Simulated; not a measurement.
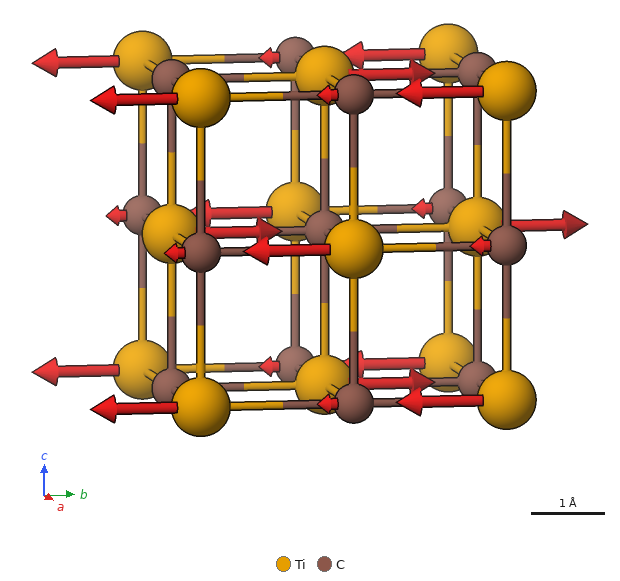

The lowest mode of solid TiC, space group Fm-3m (No. 225), at the zone centre of a doubled cell. The red arrows give the relative displacements of the atoms. Style: ball-and-stick. Shown: the conventional cell (2 times the calculation's cell), slightly off an axis. Lengths and directions refer to the drawn axes.

All numbers below come from an electronic-structure code, DFT PBEsol, scalar-relativistic, plane waves, PAW.

Input
```yaml
crystal:
  lattice:
    - [0.0, -2.1466854843, -2.1466854843]
    - [0.0, 2.1466854843, -2.1466854843]
    - [4.2933709686, 0.0, 0.0]
  atoms:
    - { symbol: Ti, position: [0.5, 0.5, 0.5] }
    - { symbol: Ti, position: [0.0, 0.0, 0.0] }
    - { symbol: C, position: [0.5, 0.5, 0.0] }
    - { symbol: C, position: [0.0, 0.0, 0.5] }
basis:
  ecutwfc: 420
kpoints:
  mp_grid: { grid: [20, 20, 14] }
hamiltonian:
  xc: pbesol
scf:
  occupations: { method: gaussian, width: 0.15 }
output:
  eigenvalues: true
phonons:
  method: fd
  supercell: [1, 1, 1]
  amplitude: 0.02
  eigenvectors: true
  dielectric: false
```

Launched with:
```bash
dft run input.yaml --threads 2 --pin off --max-ram 5120MiB --backend cpu --events-out ev --progress --plain --runs-dir out
```

**Is this crystal at a minimum with respect to the drawn distortion?**

Yes: this softest mode has a real frequency, and so have all others here. That speaks for this wave vector alone: the rest of the zone isn't judged here. This is a doubly degenerate mode (one member of the set is drawn) at 36.8 meV, the lowest level (the three translations aside). All motion is along b; atoms of one kind move against one another, with no net shift of any sublattice; the kinetic energy is shared as Ti 99 %, C 1 %. It changes sign from one half of the doubled cell to the other: it belongs to the zone boundary, q = (0, 1/2, 1/2) in the reciprocal vectors of the undoubled cell.

The PBEsol phonon run behind this took 2.2 min (wall time) on 2 threads of Arm Neoverse V2, with a peak memory of 1.1 GiB. The host was shared, so the time is rough. The program was a development build.
